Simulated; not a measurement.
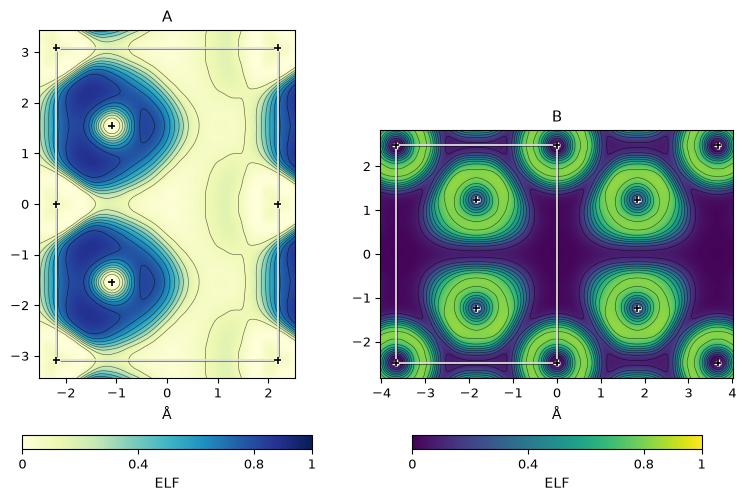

The electron localisation function of 2 systems, each on a plane through atoms (crosses mark nuclei in the plane).

These are results of DFT PBE, scalar-relativistic, plane waves, PAW, not measurements.

System 1: ZrO$_{2}$, the (010) plane of the conventional cell. Space group I4/mmm; changed on purpose from its base cell (strain +0.015 along x and y, -0.030 along z, atoms carried along).

```
Zr O
1.0
     2.59627   -2.59627    0.00000
     2.59627    2.59627    0.00000
     0.00000    0.00000    4.96232
Zr O
2 4
Cartesian
  0.0000 0.0000 0.0000
  2.5963 0.0000 2.4812
  1.2981 1.2981 1.2406
  1.2981 -1.2981 3.7217
  1.2981 -1.2981 1.2406
  1.2981 1.2981 3.7217
```

System 2: AlN, the (101) plane of the conventional cell. Space group F-43m; a cell that goes back to a database of computed crystals (as listed there, or changed since), not necessarily the ambient phase; computed pressure about 5 GPa in this cell.

> Match each panel to its system.

Panel A is system 2, AlN: the plane holds Al and N. Al–N (1.89 Å): the ELF peaks at about 0.90 between the atoms; a polar covalent bond. Panel B is system 1, ZrO$_{2}$: the plane holds Zr and O. Zr–O (2.22 Å): the ELF peaks at about 0.85 in the valence shell of O, 0.6 Å from its nucleus, and drops to about 0.20 between the two atoms (no localised pair shows between them).

Of two timed runs behind this (PBE single point; inputs of 3 to 8 atoms), the shorter took 1.1 s of wall time and the longer 1.9 s, on 2 threads of Arm Neoverse V2. Launch command: `dft run input.yaml --threads 2 --pin off --max-ram 5120MiB --backend cpu --events-out ev --progress --plain --runs-dir out`. The hosts were shared, and the program was a development build.
